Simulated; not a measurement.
## Electronic structure of BAs in real space

Input file:

```
crystal:
  lattice:
    - [0.0, 2.3765575, 2.3885]
    - [2.4004425, 0.0, 2.3885]
    - [2.4004425, 2.3765575, 0.0]
  atoms:
    - { symbol: B, position: [0.0, 0.0, 0.0] }
    - { symbol: As, position: [0.75, 0.75, 0.75] }
basis:
  ecutwfc: 500
kpoints:
  mp_grid: { grid: [10, 10, 10] }
hamiltonian:
  xc: r2scan
scf:
  occupations: { method: gaussian, width: 0.05 }
output:
  forces: true
  stress: true
  eigenvalues: true
  write_density: true
  write_potential: true
  elf: true
  volumetric_format: npy
```

Command:

```sh
dft run input.yaml --threads 1 --pin off --max-ram 2560MiB --backend cpu --events-out ev --progress --plain --runs-dir out
```

Below, planes, directions and counts refer to the conventional cell (a = 4.75 Å, b = 4.78 Å, c = 4.80 Å, α = 90.00°, β = 90.00°, γ = 90.00°).

Space group F222; changed on purpose from its base cell (strain +0.0050 x Voigt [1, -1, 0, 0, 0, 0], atoms carried along).

Level of theory: DFT r2SCAN, scalar-relativistic, plane waves, PAW.

Core electrons are frozen (PAW), and the valence fields are smoothed inside the atomic spheres.

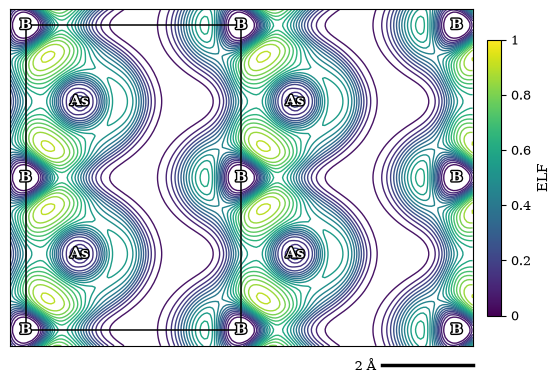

Figure 1. ELF on the (101) plane of the conventional cell.

> Describe what can be read from this map.

- Atoms in the plane: B and As.
- B–As (2.07 Å): the ELF peaks at about 0.90 between the atoms, as expected for localised, covalent bonding.

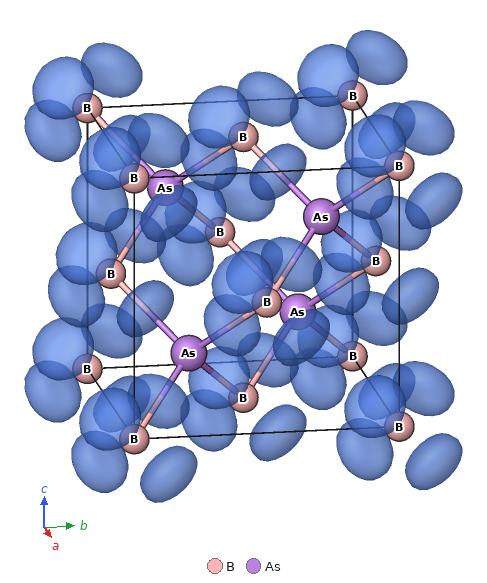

Figure 2. Isosurface of the ELF at 0.75 (blue), seen slightly off an axis. Core shells and regions of very low density are left out. Sticks mark near contacts.

> Where are the electrons localised?

The ELF exceeds this value in 16 regions between bonded As–B atoms (shared pairs), counted in one cell of 8 atoms. Regions shared between cells count once.

> Does the calculation give a band gap?

It is gapped, with a Kohn–Sham gap of 1.3 eV on the k-point mesh (the band edges may lie off the mesh, which would make the gap smaller).

The r2SCAN single point behind this (2 atoms in its input) took 11 s on one thread of Intel Xeon Platinum 8488C (Sapphire Rapids), with a peak memory of 0.47 GiB. The host was shared, and the program was a development build.
